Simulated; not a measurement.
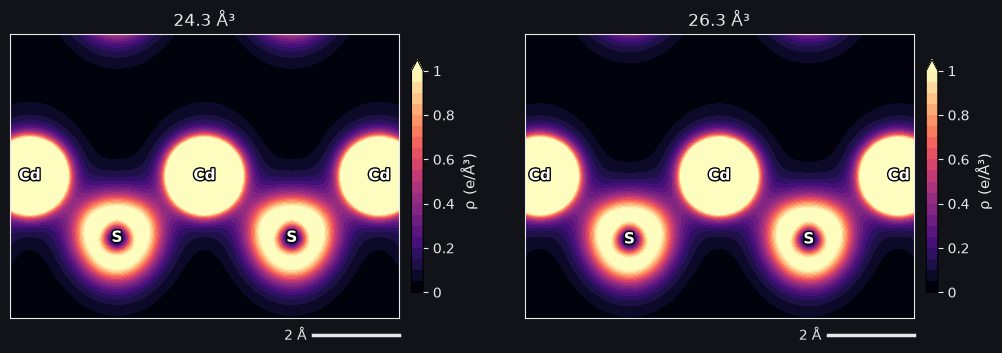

CdS. The valence charge density (pseudo) of cells scaled evenly to different volumes (given per atom above each panel), on the (101̄) plane of each (indices in the axes of the cell below), at one length scale and on one colour scale.

Theory: Kohn-Sham DFT of a periodic cell, r2SCAN-EpsX, built-in PAW.

Core electrons are frozen (PAW), and the valence fields are smoothed inside the atomic spheres.

The largest cell:

```
CELL_PARAMETERS angstrom
0.00000 2.97370 2.97370
2.97370 0.00000 2.97370
2.97370 2.97370 0.00000
ATOMIC_POSITIONS crystal
Cd 0.00000 0.00000 0.00000
S 0.75000 0.75000 0.75000
```

| volume (Å³/atom) | Cd–S contact in the plane (Å) | ρ at its midpoint (e/Å³) | pressure (GPa) | gap on the mesh (eV) | 
| --- | --- | --- | --- | --- |
| 24.31 | 2.509 | 0.433 | 2.6 | 2.75 | 
| 24.81 | 2.526 | ? | ? | ? | 
| 26.30 | 2.575 | 0.385 | −2.3 | 2.53 | 

Q: What values belong in the row with question marks?

A: Over the known rows ln ρ falls by 1.78 per Å of Cd–S distance (the line through the two), which gives 0.420 e/Å³ at 2.526 Å; the calculation gives 0.420 e/Å³. For the pressure, a straight line in volume between the neighbouring rows gives 1.4 GPa; the calculation gives 1.1. For the gap on the mesh, a straight line in volume between the neighbouring rows gives 2.69 eV; the calculation gives 2.68.

Wall times with 2 atoms in the input: r2SCAN-EpsX single point (2 runs), 26 to 32 s each; r2SCAN-EpsX band structure, 3.1 min. They ran on 2 threads of Arm Neoverse V1. Launch command: `dft run input.yaml --threads 2 --pin off --max-ram 5632MiB --backend cpu --events-out ev --progress --plain --runs-dir out`. This isn't a like-for-like benchmark. The hosts were shared with other jobs. The program was a development build.
